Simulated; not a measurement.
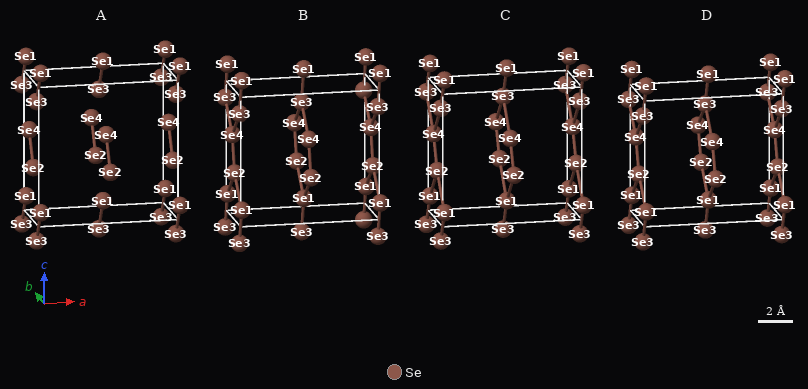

4 geometries from one relaxation of crystalline Se (a generated structure, set up in Cmce) (coarse preliminary run), in shuffled order. Style: ball-and-stick. Shown: the conventional cell (2 times the calculation's cell), slightly off an axis. Lengths and directions refer to the drawn axes.

Case: Br → Se on all its sites, cell and atoms relaxed.

Computed with an electronic-structure code, DFT PBE, scalar-relativistic, plane waves, PAW. Settings: plane-wave cutoff 420 eV; k-point mesh 6 × 6 × 4; occupations gaussian; smearing width 0.1 eV; no spin polarisation; cell and atoms relaxed; force threshold 0.05 eV/Å; at most 60 steps.

Order the frames from highest to lowest energy.

A, C, D, B. They are steps 0, 1, 2, 6, at +195 meV per atom, +77.7 meV per atom, +20.1 meV per atom relative to the last. After 5 accepted moves (6 points after the start) the energy has fallen by 195 meV per atom. The largest force component goes from 0.74 to 0.047 eV/Å. The pressure goes from −4.28 to −0.12 GPa. At 1 point the geometry stayed and the basis and grid were re-selected for the new cell (energy shift of 0.2 meV per atom at most each time). The largest moves relative to the cell, 0.31 Å, are those of Se1, Se2, Se3 and Se4. Se4 goes along [0 −3 1]. The volume changes by −10.3 %, with a 8.621 → 8.565 Å (−0.7 %), b 4.281 → 4.161 Å (−2.8 %), c 8.697 → 8.083 Å (−7.1 %). Some distances before and after: Se1–Se2 3.135 → 2.754 Å, Se1–Se3 2.391 → 2.329 Å. The space group stays Cmce (No. 64). The run took 72 s on 1 thread of Arm Neoverse V2, with other jobs on the host, peak memory 0.47 GiB.
